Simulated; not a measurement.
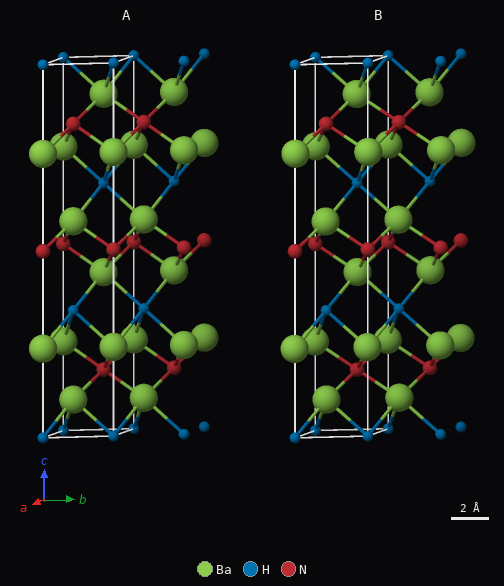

Two geometries of crystalline Ba$_{2}$HN (built on the measured structure type) at its r2SCAN-relaxed geometry: one is the relaxed structure, the other was perturbed away from it. The picture is a ball-and-stick view of the conventional cell (3 times the calculation's cell), repeated 1 × 2 × 1 with one cell outlined, seen slightly off an axis. Lengths and directions refer to the drawn axes.

The calculation used DFT, r2SCAN, plane waves, PAW. (plane-wave cutoff 500 eV; k-point mesh 8 × 8 × 8; occupations fixed; no spin polarisation)

Q: Which one is perturbed?

A: Structure B is the perturbed one. The cell is strained by +3.8 % along [1 2 0] and none across it (volume +3.8 %). The atoms were relaxed with r2SCAN under that strain, and this is a single point on that geometry. Near-neighbour distances before and after: Ba–N 2.758 → 2.759 to 2.847 Å, Ba–H 3.028 → 3.063 to 3.085 Å. The space group (tolerance 0.01 Å) goes from R-3m (No. 166) to C2/m (No. 12). Energy change: +7.4 meV per atom. Pressure: 0.0 GPa before, −1.3 GPa after. The principal stresses (compression positive) are −0.6 GPa along c, −0.9 GPa along a, −2.5 GPa along [1 2 0]. The forces stay under 0.01 eV/Å.

Of two timed runs behind this (r2SCAN single point; inputs of 4 atoms), the shorter needed 4.8 s of wall time and the longer 11 s, on 4 threads of Arm Neoverse V2. Launch command: `dft run input.yaml --threads 4 --pin off --max-ram 4608MiB --backend cpu --events-out ev --progress --plain --runs-dir out`. The hosts were shared, so the times are rough. The program was a development build.
